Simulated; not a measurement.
**Cu2O: O vacancy**

A defect calculation: O vacancy in Cu2O, supercell of 24 sites, in the charges +2, +1, 0, -1.

The COD entry's cell or inner coordinates are ideal or old and differ from later refinements, so a difference from it is no clean test against experiment.

Method: DFT PBE, scalar-relativistic, plane waves, PAW.

3 further runs of the same task are left out: 3 set aside as unsound or not needed.

### 1 The system as given

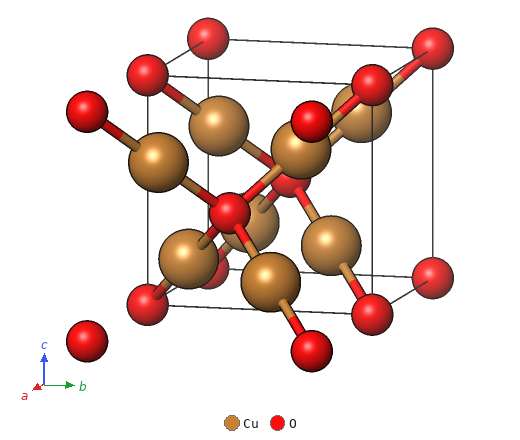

Start, viewed slightly off an axis; copper orange, oxygen red. 2×1×1 cells are drawn. Atoms on the faces are drawn again on the opposite ones.

Coordinates:

```
CELL_PARAMETERS angstrom
4.29824 0.00000 0.00000
0.00000 4.29824 0.00000
0.00000 0.00000 4.29824
ATOMIC_POSITIONS crystal
Cu 0.25000 0.25000 0.25000
Cu 0.25000 0.75000 0.75000
Cu 0.75000 0.75000 0.25000
Cu 0.75000 0.25000 0.75000
O 0.00000 0.00000 0.00000
O 0.50000 0.50000 0.50000
```

This cell was relaxed beforehand with the same method: volume 13.23 Å³/atom, gap on the mesh 0.48 eV.

The host's static dielectric tensor, from an earlier linear-response run, has a mean of 9.75.

### 2 Reference: the perfect crystal in the supercell

The input, input.yaml:

```yaml
crystal:
  lattice:
    - [-4.2982410664, 4.2982410664, 4.2982410664]
    - [4.2982410664, 4.2982410664, -4.2982410664]
    - [-4.2982410664, -4.2982410664, -4.2982410664]
  atoms:
    - { symbol: Cu, position: [0.5, 0.0, 0.25] }
    - { symbol: Cu, position: [0.0, 0.5, 0.25] }
    - { symbol: Cu, position: [0.0, 0.0, 0.75] }
    - { symbol: Cu, position: [0.5, 0.5, 0.75] }
    - { symbol: Cu, position: [0.75, 0.0, 0.0] }
    - { symbol: Cu, position: [0.25, 0.5, 0.0] }
    - { symbol: Cu, position: [0.25, 0.0, 0.5] }
    - { symbol: Cu, position: [0.75, 0.5, 0.5] }
    - { symbol: Cu, position: [0.5, 0.25, 0.0] }
    - { symbol: Cu, position: [0.0, 0.75, 0.0] }
    - { symbol: Cu, position: [0.0, 0.25, 0.5] }
    - { symbol: Cu, position: [0.5, 0.75, 0.5] }
    - { symbol: Cu, position: [0.25, 0.75, 0.75] }
    - { symbol: Cu, position: [0.75, 0.25, 0.75] }
    - { symbol: Cu, position: [0.75, 0.75, 0.25] }
    - { symbol: Cu, position: [0.25, 0.25, 0.25] }
    - { symbol: O, position: [0.0, 0.5, 0.5] }
    - { symbol: O, position: [0.5, 0.0, 0.5] }
    - { symbol: O, position: [0.5, 0.5, 1.0] }
    - { symbol: O, position: [0.0, 0.0, 1.0] }
    - { symbol: O, position: [0.5, 0.0, 0.0] }
    - { symbol: O, position: [0.0, 0.5, 0.0] }
    - { symbol: O, position: [0.0, 0.0, 0.5] }
    - { symbol: O, position: [0.5, 0.5, 0.5] }
basis:
  ecutwfc: 420
  xc_grid: 2
kpoints:
  mp_grid: { grid: [3, 3, 3], shift: [0.0, 0.0, 0.0] }
hamiltonian:
  xc: pbe
scf:
  occupations: { method: gaussian, width: 0.02 }
output:
  forces: true
  stress: true
  eigenvalues: true
  write_density: true
  write_potential: true
  elf: true
  volumetric_format: npy
```

On the command line:

```sh
$ dft run input.yaml --threads 4 --pin off --max-ram 10240MiB --backend cpu --events-out ev --progress --plain --runs-dir out
```

Output (excerpt; [...] marks lines left out):

```text
Warning: RAYON_NUM_THREADS=4 ignored (pool sized by the plan → 4); use --threads N
[...]
Pseudopotentials: kind: paw
Pseudopotential: Cu, paw, valence charge 19, recommended cutoff 420 eV (normal), Cu.paw
Pseudopotential: O, paw, valence charge 6, recommended cutoff 420 eV (normal), O.paw
Functional definition: PBE
[...]
Crystal: 24 atoms, lattice volume = 317.638 Å³
Basis set: ecut = 420 eV, 6339 PW (Γ), exchange–correlation on 100×100×100 points (8 copies of the dense FFT grid, shifted against one another)
Bands: 212, of which v1, the nominal top of the filled ones, is band 176 counted from 1 (175 counted from 0)
Symmetry: 192 space group operations
[...]
Free energy (F): -110531.962410 eV
[...]
E sigma→0 (E₀):  -110531.962410 eV
Fermi energy:    10.774825 eV
[...]
--- Forces (eV/Å), atoms counted from 1 ---
  atom   1  Cu    -0.00000000    -0.00000000     0.00000000
  atom   2  Cu    -0.00000000    -0.00000000     0.00000000
  atom   3  Cu    -0.00000000     0.00000000    -0.00000000
  atom   4  Cu    -0.00000000    -0.00000000     0.00000000
  atom   5  Cu    -0.00000000    -0.00000000     0.00000000
  atom   6  Cu    -0.00000000    -0.00000000     0.00000000
  atom   7  Cu    -0.00000000    -0.00000000     0.00000000
  atom   8  Cu    -0.00000000    -0.00000000     0.00000000
[...]
--- Stress (GPa, compression-positive) ---
        0.021454       0.000000      -0.000000
        0.000000       0.021454       0.000000
       -0.000000      -0.000000       0.021454
  P = ⅓ Tr σ = 0.0215 GPa (0.215 kbar)
--- Band table (eV) ---
[...]
```

Run time: 9 s. Hardware: 4 threads of Arm Neoverse V1, shared host; peak memory 1.3 GiB.

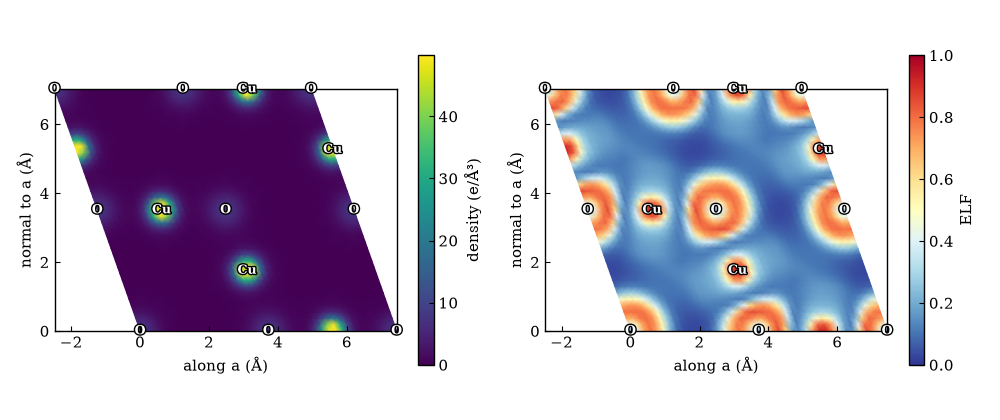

Density (left) and ELF (right) in a lattice plane of the grid's cell (edges 7.44 and 7.44 Å, at 0.000 of the third edge), which holds Cu and O. Only atoms in the plane are labelled; the density scale stops at 49.84 e/Å³. Both are smooth fields of the valence electrons: close to the nuclei they are not physical.

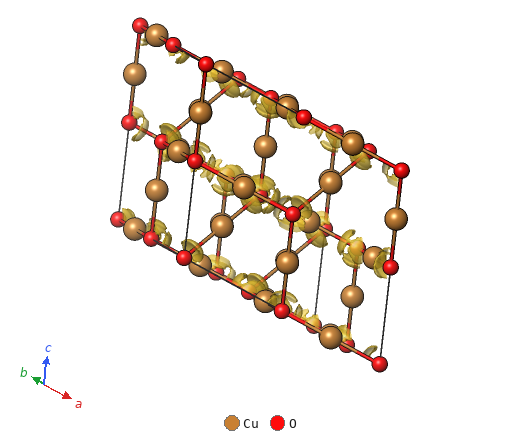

Surface of ELF = 0.80, drawn in one cell.

Outside the cores ELF peaks at 0.86 in the shell around O, 0.6 Å from O.

### 3 Changing settings: ecutwfc left out

Edit input.yaml of step 2 so:

```diff
@@ -31,3 +31,2 @@
 basis:
-  ecutwfc: 420
   xc_grid: 2
@@ -41,7 +40,3 @@
   forces: true
+  eigenvalues: true
   stress: true
-  eigenvalues: true
-  write_density: true
-  write_potential: true
-  elf: true
-  volumetric_format: npy
```

On the command line:

```sh
$ dft run input.yaml --threads 4 --pin off --max-ram 10240MiB --backend cpu --events-out ev --progress --plain --runs-dir out
```

Output (excerpt; [...] marks lines left out):

```text
Warning: RAYON_NUM_THREADS=4 ignored (pool sized by the plan → 4); use --threads N
[...]
[... 4 set-up lines as earlier in the session ...]
[...]
Crystal: 24 atoms, lattice volume = 317.638 Å³
[...]
  atom   4  Cu     0.00000000     0.00000000    -0.00000000
  atom   5  Cu    -0.00000000     0.00000000    -0.00000000
  atom   6  Cu    -0.00000000     0.00000000    -0.00000000
  atom   7  Cu    -0.00000000    -0.00000000     0.00000000
  atom   8  Cu    -0.00000000    -0.00000000     0.00000000
[...]
--- Stress (GPa, compression-positive) ---
        0.021459       0.000000      -0.000000
        0.000000       0.021459      -0.000000
       -0.000000       0.000000       0.021459
  P = ⅓ Tr σ = 0.0215 GPa (0.215 kbar)
--- Band table (eV) ---
[...]
```

Wall time 7.2 s (4 threads of Arm Neoverse V1, shared host); peak memory 1.3 GiB.

```csv
run,ending,energy change,pressure (GPa),gap (eV),force (eV/Å),cycles,time
step 2,converged,0,0.0,0.48,0.00,9,9 s
variant,converged,0.0 meV/atom,0.0,0.48,0.00,9,7.2 s
```

The changed keys (ecutwfc) make no visible difference here (energy 0.0 meV/atom).

The supercell's rows, in vectors of the relaxed cell: -1 1 1; 1 1 -1; -1 -1 -1.

### 4 Setting up the defect

The atom at (0.000, 0.500, 0.500) of the supercell is taken out. The other atoms start on their ideal sites. Its neighbours are 4 Cu at 1.86 Å.

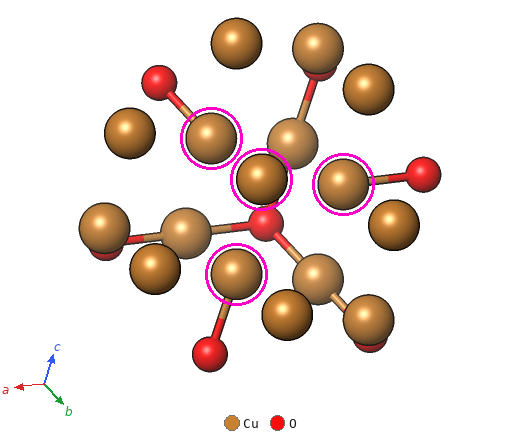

The defect cell at the start, seen from a free direction (copper orange, oxygen red). The magenta dot marks the empty site and its neighbours are ringed. Each atom of the cell is drawn once, in a box centred on the defect.

### 5 Relaxing the defect, charge 0

Edit input.yaml of step 2 so:

```diff
@@ -22,3 +22,2 @@
     - { symbol: Cu, position: [0.25, 0.25, 0.25] }
-    - { symbol: O, position: [0.0, 0.5, 0.5] }
     - { symbol: O, position: [0.5, 0.0, 0.5] }
@@ -30,2 +29,14 @@
     - { symbol: O, position: [0.5, 0.5, 0.5] }
+  host:
+    lattice:
+      - [4.2982410664, 0.0, 0.0]
+      - [0.0, 4.2982410664, 0.0]
+      - [0.0, 0.0, 4.2982410664]
+    atoms:
+      - { symbol: Cu, position: [0.25, 0.25, 0.25] }
+      - { symbol: Cu, position: [0.25, 0.75, 0.75] }
+      - { symbol: Cu, position: [0.75, 0.75, 0.25] }
+      - { symbol: Cu, position: [0.75, 0.25, 0.75] }
+      - { symbol: O, position: [0.0, 0.0, 0.0] }
+      - { symbol: O, position: [0.5, 0.5, 0.5] }
 basis:
@@ -41,4 +52,7 @@
   forces: true
-  stress: true
+  stress: false
   eigenvalues: true
+  charged_corrections:
+    defect_position: [0.0, 0.5, 0.5]
+    epsilon: [[9.7516, 0.0, 0.0], [0.0, 9.7516, 0.0], [0.0, 0.0, 9.7516]]
   write_density: true
@@ -47 +61,5 @@
   volumetric_format: npy
+relax:
+  adjacent_minimum: "off"
+  f_tol: 0.025
+  max_steps: 45
```

On the command line:

```sh
$ dft run input.yaml --threads 4 --pin off --max-ram 10240MiB --backend cpu --events-out ev --progress --plain --runs-dir out
```

Output (excerpt; [...] marks lines left out):

```text
Warning: RAYON_NUM_THREADS=4 ignored (pool sized by the plan → 4); use --threads N
[...]
[... 4 set-up lines as earlier in the session ...]
[...]
Crystal: 23 atoms, lattice volume = 317.638 Å³
[...]
Fermi energy:    10.470487 eV
[...]
--- Forces (eV/Å), atoms counted from 1 ---
  atom   1  Cu    -0.00029031    -0.00062769    -0.00029031
  atom   2  Cu    -0.00022905    -0.00022905    -0.00022905
  atom   3  Cu    -0.00029031    -0.00029031    -0.00062769
  atom   4  Cu    -0.00062769    -0.00029031    -0.00029031
  atom   5  Cu    -0.00029031     0.00029031     0.00062769
  atom   6  Cu    -0.00062769     0.00029031     0.00029031
  atom   7  Cu    -0.00029031     0.00062769     0.00029031
  atom   8  Cu    -0.00022905     0.00022905     0.00022905
[...]
--- Band table (eV) ---
```

### 6 More of the same log: O vacancy (site a), charge +0, atoms relaxed at the host's cell

Output, continued (excerpt; [...] marks lines left out):

```text
[...]
--- Relaxed structure (5 steps of the walk, 5 accepted, 0 SCFs on fresh bases) ---
  F+E_penalty+E_count = -109964.82047564 eV   max|allowed force component| = 6.277e-4 eV/Å
  atoms:
    - { symbol: Cu, position: [0.4956443834233575, -0.004355616576642574, 0.2420882216546691] }
    - { symbol: Cu, position: [0.0, 0.5, 0.29359197831115597] }
    - { symbol: Cu, position: [0.0, 0.004355616576642518, 0.7464438382313117] }
[...]
    - { symbol: Cu, position: [0.25791177834533097, 0.2535561617686884, 0.2535561617686884] }
    - { symbol: O, position: [0.5, -3.9152534783409805e-19, 0.5] }
    - { symbol: O, position: [0.5, 0.5, 1.0] }
    - { symbol: O, position: [0.0, 0.0, 1.0] }
    - { symbol: O, position: [0.47519803774928626, -0.024801962250713794, -0.024801962250713794] }
    - { symbol: O, position: [0.0, 0.5, 0.024801962250713794] }
    - { symbol: O, position: [0.0, 0.024801962250713794, 0.5] }
    - { symbol: O, position: [0.5248019622507138, 0.5, 0.5] }
```

It took 97 s on 4 threads of Arm Neoverse V1, shared host; peak memory 1.4 GiB.

Relaxation path:

```csv
step,energy from step 1 (eV/cell),largest force component (eV/Å)
1,0.0000,1.0837
2,-0.8510,0.8001
3,-1.3426,0.1639
4,-1.3548,0.0325
5,-1.3553,0.0006
```

Step 1 is the start.

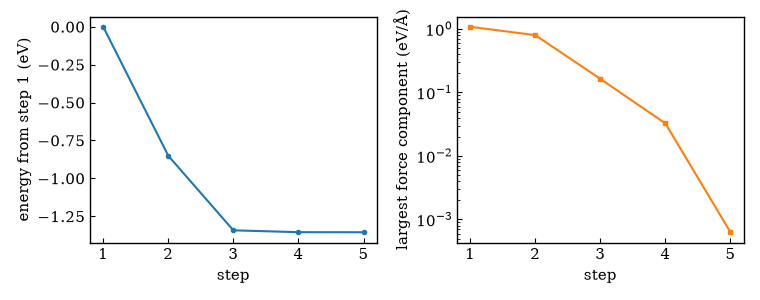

Energy and largest force along the relaxation.

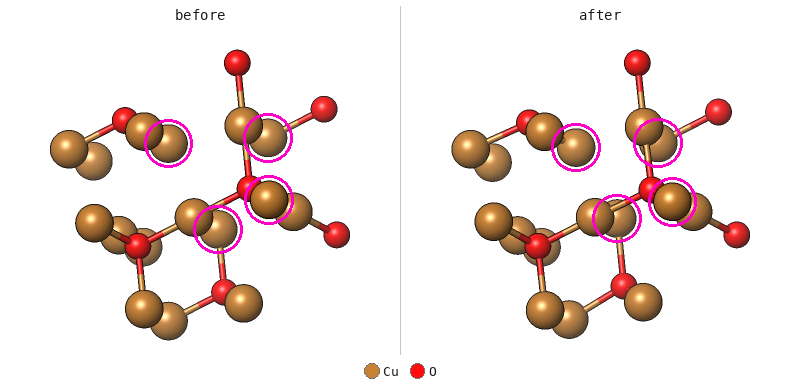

The structure before (left) and after (right), drawn at the same scale. Each atom of the cell is drawn once, at one copy chosen for all pictures, so bonds across the cell's faces may be missing.

The largest move, 0.32 Å, is shared by several atoms, Cu13 among them.

For the maps the cell is shifted so that the defect's site lies at its middle.

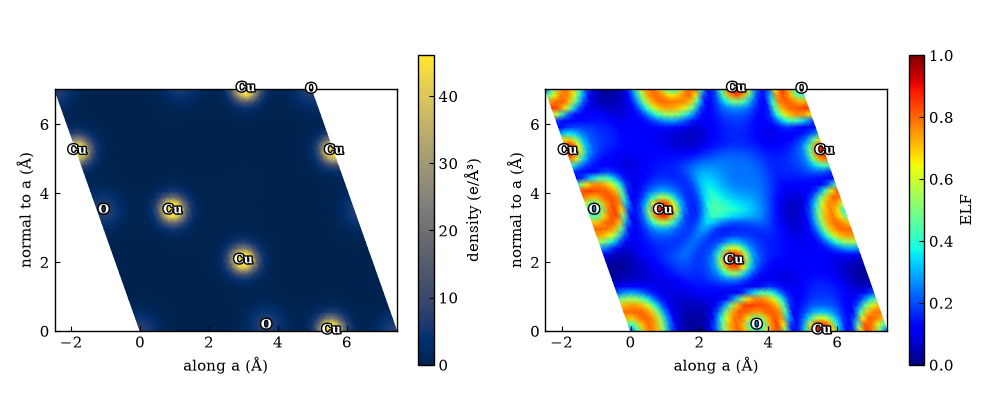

Density (left) and ELF (right) in a lattice plane of the grid's cell (edges 7.44 and 7.44 Å, at 0.500 of the third edge), which holds Cu and O. Only atoms in the plane are labelled; the density scale stops at 46.09 e/Å³. Both are smooth fields of the valence electrons: close to the nuclei they are not physical.

Outside the cores ELF peaks at 0.86 in the shell around O, 0.6 Å from O; 0.45 between the atoms, 1.5 Å from Cu.

### 7 Variant: pseudopotentials.kind nc, pseudopotentials.accuracy standard, ecutwfc left out

The input, input.yaml:

```yaml
crystal:
  lattice:
    - [-4.2982410664, 4.2982410664, 4.2982410664]
    - [4.2982410664, 4.2982410664, -4.2982410664]
    - [-4.2982410664, -4.2982410664, -4.2982410664]
  atoms:
    - { symbol: Cu, position: [0.4956443834, -0.0043556166, 0.2420882217] }
    - { symbol: Cu, position: [0.0, 0.5, 0.2935919783] }
    - { symbol: Cu, position: [0.0, 0.0043556166, 0.7464438382] }
    - { symbol: Cu, position: [0.5043556166, 0.5, 0.7464438382] }
    - { symbol: Cu, position: [0.7420882217, -0.0043556166, -0.0043556166] }
    - { symbol: Cu, position: [0.2464438382, 0.5, 0.0043556166] }
    - { symbol: Cu, position: [0.2464438382, 0.0043556166, 0.5] }
    - { symbol: Cu, position: [0.7935919783, 0.5, 0.5] }
    - { symbol: Cu, position: [0.4956443834, 0.2420882217, -0.0043556166] }
    - { symbol: Cu, position: [0.0, 0.7464438382, 0.0043556166] }
    - { symbol: Cu, position: [0.0, 0.2935919783, 0.5] }
    - { symbol: Cu, position: [0.5043556166, 0.7464438382, 0.5] }
    - { symbol: Cu, position: [0.2064080217, 0.7064080217, 0.7064080217] }
    - { symbol: Cu, position: [0.7535561618, 0.2535561618, 0.7579117783] }
    - { symbol: Cu, position: [0.7535561618, 0.7579117783, 0.2535561618] }
    - { symbol: Cu, position: [0.2579117783, 0.2535561618, 0.2535561618] }
    - { symbol: O, position: [0.5, 0.0, 0.5] }
    - { symbol: O, position: [0.5, 0.5, 1.0] }
    - { symbol: O, position: [0.0, 0.0, 1.0] }
    - { symbol: O, position: [0.4751980377, -0.0248019623, -0.0248019623] }
    - { symbol: O, position: [0.0, 0.5, 0.0248019623] }
    - { symbol: O, position: [0.0, 0.0248019623, 0.5] }
    - { symbol: O, position: [0.5248019623, 0.5, 0.5] }
  host:
    lattice:
      - [4.2982410664, 0.0, 0.0]
      - [0.0, 4.2982410664, 0.0]
      - [0.0, 0.0, 4.2982410664]
    atoms:
      - { symbol: Cu, position: [0.25, 0.25, 0.25] }
      - { symbol: Cu, position: [0.25, 0.75, 0.75] }
      - { symbol: Cu, position: [0.75, 0.75, 0.25] }
      - { symbol: Cu, position: [0.75, 0.25, 0.75] }
      - { symbol: O, position: [0.0, 0.0, 0.0] }
      - { symbol: O, position: [0.5, 0.5, 0.5] }
basis:
  xc_grid: 2
kpoints:
  mp_grid: { grid: [3, 3, 3], shift: [0.0, 0.0, 0.0] }
hamiltonian:
  xc: pbe
  pseudopotentials: { kind: nc, accuracy: standard }
scf:
  occupations: { method: gaussian, width: 0.02 }
output:
  forces: true
  eigenvalues: true
```

On the command line:

```sh
$ dft run input.yaml --threads 4 --pin off --max-ram 10240MiB --backend cpu --events-out ev --progress --plain --runs-dir out
```

Output (excerpt; [...] marks lines left out):

```text
Warning: RAYON_NUM_THREADS=4 ignored (pool sized by the plan → 4); use --threads N
[...]
Pseudopotentials: kind: nc
Pseudopotential: Cu, nc, valence charge 19, recommended cutoff 1251.723767 eV (normal), Cu.nc.paw (PseudoDojo's, or run here from an input of PseudoDojo's; its table is named by hamiltonian.pseudopotentials.accuracy)
[...]
--- Forces (eV/Å), atoms counted from 1 ---
  atom   1  Cu     0.00020787    -0.00284016     0.00020787
  atom   2  Cu    -0.00090988    -0.00090988    -0.00090988
  atom   3  Cu     0.00020787     0.00020787    -0.00284016
  atom   4  Cu    -0.00284016     0.00020787     0.00020787
  atom   5  Cu     0.00020787    -0.00020787     0.00284016
  atom   6  Cu    -0.00284016    -0.00020787    -0.00020787
  atom   7  Cu     0.00020787     0.00284016    -0.00020787
  atom   8  Cu    -0.00090988     0.00090988     0.00090988
[...]
--- Band table (eV) ---
[...]
```

It took 79 s on 4 threads of Arm Neoverse V1, shared host; peak memory 4.8 GiB.

```csv
run,ending,energy change,gap (eV),force (eV/Å),cycles,time
step 5,converged,-,0.95,0.00,-,97 s
variant,converged,not comparable,0.92,0.02,13,79 s
```

A change of potentials puts the total energy on another scale; the gap on the mesh goes from 0.95 to 0.92 eV. The cutoff changed too.

### 8 Charge state +1

The start comes from the relaxed geometry of the nearest charge.

The input, input.yaml:

```yaml
crystal:
  lattice:
    - [-4.2982410664, 4.2982410664, 4.2982410664]
    - [4.2982410664, 4.2982410664, -4.2982410664]
    - [-4.2982410664, -4.2982410664, -4.2982410664]
  atoms:
    - { symbol: Cu, position: [0.4956443834, -0.0043556166, 0.2420882217] }
    - { symbol: Cu, position: [0.0, 0.5, 0.2935919783], spin: 0.25 }
    - { symbol: Cu, position: [0.0, 0.0043556166, 0.7464438382] }
    - { symbol: Cu, position: [0.5043556166, 0.5, 0.7464438382] }
    - { symbol: Cu, position: [0.7420882217, -0.0043556166, -0.0043556166] }
    - { symbol: Cu, position: [0.2464438382, 0.5, 0.0043556166] }
    - { symbol: Cu, position: [0.2464438382, 0.0043556166, 0.5] }
    - { symbol: Cu, position: [0.7935919783, 0.5, 0.5], spin: 0.25 }
    - { symbol: Cu, position: [0.4956443834, 0.2420882217, -0.0043556166] }
    - { symbol: Cu, position: [0.0, 0.7464438382, 0.0043556166] }
    - { symbol: Cu, position: [0.0, 0.2935919783, 0.5], spin: 0.25 }
    - { symbol: Cu, position: [0.5043556166, 0.7464438382, 0.5] }
    - { symbol: Cu, position: [0.2064080217, 0.7064080217, 0.7064080217], spin: 0.25 }
    - { symbol: Cu, position: [0.7535561618, 0.2535561618, 0.7579117783] }
    - { symbol: Cu, position: [0.7535561618, 0.7579117783, 0.2535561618] }
    - { symbol: Cu, position: [0.2579117783, 0.2535561618, 0.2535561618] }
    - { symbol: O, position: [0.5, 0.0, 0.5] }
    - { symbol: O, position: [0.5, 0.5, 1.0] }
    - { symbol: O, position: [0.0, 0.0, 1.0] }
    - { symbol: O, position: [0.4751980377, -0.0248019623, -0.0248019623] }
    - { symbol: O, position: [0.0, 0.5, 0.0248019623] }
    - { symbol: O, position: [0.0, 0.0248019623, 0.5] }
    - { symbol: O, position: [0.5248019623, 0.5, 0.5] }
  host:
    lattice:
      - [4.2982410664, 0.0, 0.0]
      - [0.0, 4.2982410664, 0.0]
      - [0.0, 0.0, 4.2982410664]
    atoms:
      - { symbol: Cu, position: [0.25, 0.25, 0.25] }
      - { symbol: Cu, position: [0.25, 0.75, 0.75] }
      - { symbol: Cu, position: [0.75, 0.75, 0.25] }
      - { symbol: Cu, position: [0.75, 0.25, 0.75] }
      - { symbol: O, position: [0.0, 0.0, 0.0] }
      - { symbol: O, position: [0.5, 0.5, 0.5] }
total_charge: 1
basis:
  ecutwfc: 420
  xc_grid: 2
kpoints:
  mp_grid: { grid: [3, 3, 3], shift: [0.0, 0.0, 0.0] }
hamiltonian:
  xc: pbe
scf:
  occupations: { method: gaussian, width: 0.02 }
output:
  forces: true
  stress: false
  eigenvalues: true
  populations: true
  charged_corrections:
    defect_position: [0.0, 0.5, 0.5]
    epsilon: [[9.7516, 0.0, 0.0], [0.0, 9.7516, 0.0], [0.0, 0.0, 9.7516]]
  write_density: true
  write_potential: true
  elf: true
  volumetric_format: npy
magnetization:
  spin_polarized: true
relax:
  adjacent_minimum: "off"
  f_tol: 0.025
  max_steps: 45
```

On the command line:

```sh
$ dft run input.yaml --threads 4 --pin off --max-ram 10240MiB --backend cpu --events-out ev --progress --plain --runs-dir out
```

Output (excerpt; [...] marks lines left out):

```text
Warning: RAYON_NUM_THREADS=4 ignored (pool sized by the plan → 4); use --threads N
[...]
[... 4 set-up lines as earlier in the session ...]
[...]
Crystal: 23 atoms, lattice volume = 317.638 Å³
Basis set: ecut = 420 eV, 6339 PW (Γ), exchange–correlation on 100×100×100 points (8 copies of the dense FFT grid, shifted against one another)
[...]
WARN: the starting moments were not kept: the SCF closed with an absolute magnetisation of 6.7e-4 μB, where they sum to 1 μB in size (4 sites). That is at most 0.1 of that sum. Measured as dr2_m measures the in/out step, that magnetisation stands 6.1e-8 eV from none, at or under the [...]
relax step   1: F+E_penalty+E_count = -109974.70018269 eV  Δ(F+E_penalty+E_count) = +0.000e0 eV  max|allowed force component| = 4.312e-2 eV/Å  Δτ_max = 0.0000 Å  (18 SCF iters, dr2 threshold 1.56e-5 eV, accepted)
[...]
Starting moments: Σ|m| = 1 μB on 4 of 23 sites; this step starts from the density that it was given
[...]
spin=Collinear: Resta preconditioning applied to the charge; magnetization (m = ρ↑ − ρ↓) channel mixes plain (no charge-response kernel on spin).
[...]
SCF iter   3: F=—  HF=-109974.702546 eV  |F-HF|=—  |Δ(HF+E_count)|=   2.42e-6  Δρ=1.94e-4 (↑1.94e-4 ↓1.92e-4)  dr2=2.74e-4  dr2_m=1.88e-6  M=0.000 μB ∫|m|=0.001 μB  β_m=0.42  ethr=8.95e-8  ⟨swp⟩=2.0  Hψ=2080  notcnv=0  defer=230
```

(Continued in part 2 of 3.)
